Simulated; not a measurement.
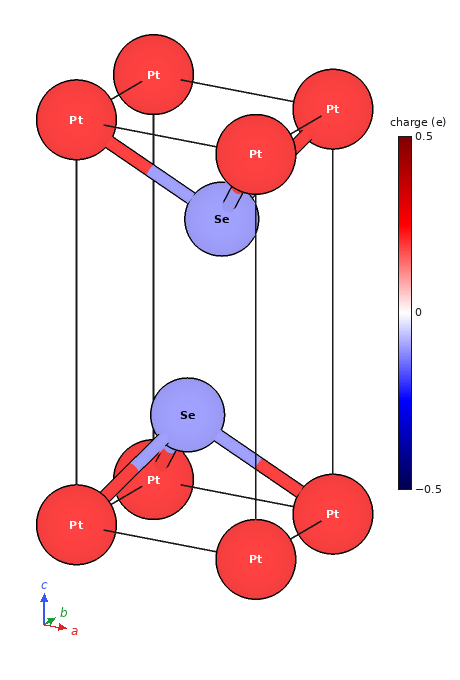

An orthographic ball-and-stick view of the structure, slightly off an axis. The simulation cell is outlined; an atom on or near a face, edge or corner is repeated at each equivalent position. The atoms of this PtSe2 cell are coloured by their Bader charge.

Setup: DFT r2SCAN, scalar-relativistic, plane waves, PAW; E_cut = 500 eV, Brillouin-zone sampling on a 12×12×6 mesh, Gaussian smearing of 0.02 eV, no spin polarisation.

Give the charges by element.

Most positive: Pt; most negative: Se. Charges: about Pt +0.2 e; Se -0.1 e. Little charge moves, as in a metallic or covalent solid.

It goes back to a structure as deposited in the Crystallography Open Database. Earlier steps of the study, as a rule a relaxation of our own, may have changed the cell and positions, so they can lie some per cent off the listed ones. It went into a calculation with the program.

Cost: a run of the r2SCAN single point behind this (3 atoms in its input) took 88 s (wall time) on one thread of Arm Neoverse V2, with a peak memory of 0.8 GiB. The host was shared with other jobs. The program was a development build.
